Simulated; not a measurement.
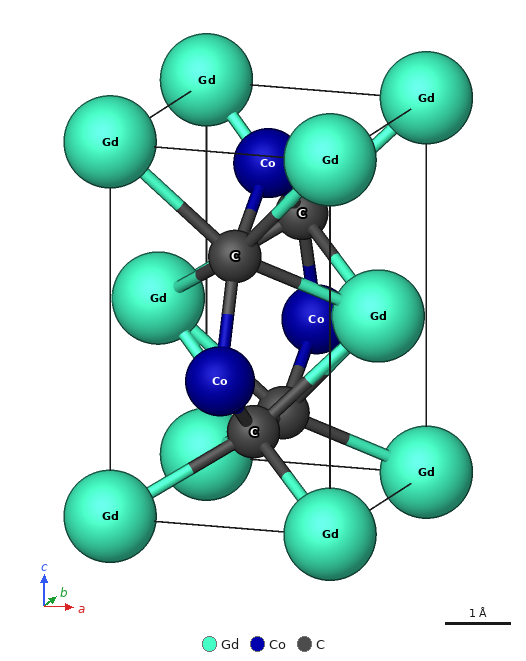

Drawn in the ball-and-stick manner and seen from a general direction. The outline marks the conventional unit cell.

Read off the composition.

GdCoC2. The cell holds 2 Gd, 2 Co, 4 C, counting shared atoms by their share.

Give the crystal system and centring.

Base-centred orthorhombic.

Determine the space group.

Amm2 (No. 38), with Gd on 2a, Co on 2b and C on 4e.

How far does the bonding extend?

The bonds build a three-dimensional framework.

It goes back to a structure listed in the Materials Project. Earlier steps of the study may have refined or changed the cell and positions. It went into a calculation with the program.

At this level of theory the cell isn't at rest (stretched, at -4 GPa), so its distances can differ from those at equilibrium, the more so the softer the solid.

The run behind this (4 atoms in its input) took 31 s (wall time) on 2 threads of Intel Xeon Platinum 8488C (Sapphire Rapids), with a peak memory of 0.69 GiB. The host was shared, and the program was a development build.
